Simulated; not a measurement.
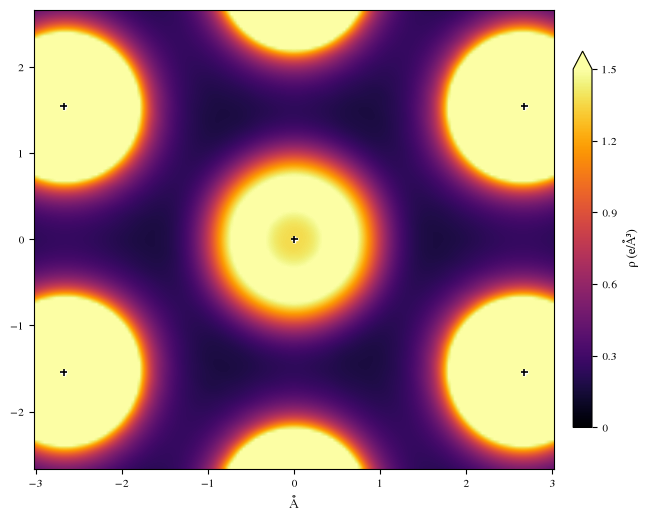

The valence pseudo-density on a plane through atoms (crosses mark nuclei in the plane).

These are results of DFT PBEsol, scalar-relativistic, plane waves, PAW, not measurements.

Candidates:
A. ZrPbO₃, a = 5.88 Å, b = 11.77 Å, c = 8.18 Å, α = 90.00°, β = 90.00°, γ = 90.00°. Space group Pbam.
B. BiPbIO₂, a = 4.01 Å, b = 4.01 Å, c = 13.62 Å, α = 90.00°, β = 90.00°, γ = 90.00°. Space group I4mm; a structure from a database of computed crystals, not necessarily the ambient phase.
C. LaIr₃, a = 5.34 Å, b = 5.34 Å, c = 26.39 Å, α = 90.00°, β = 90.00°, γ = 120.00°. Space group R-3m; a structure from a database of computed crystals, not necessarily the ambient phase; computed without spin polarisation.

Which candidate gave the map?

Answer. Candidate C: LaIr₃ on the (001) plane of the conventional cell, which holds La and Ir. La–Ir (3.09 Å): ρ is about 0.24 e/Å³ halfway.

Timing: 3 timed runs behind this (inputs of 5 to 40 atoms) took 80 s to 7.5 min of wall time each, on 4 to 8 threads of various AMD EPYC and Intel Xeon processors. The hosts were shared with other jobs. The program was a development build.
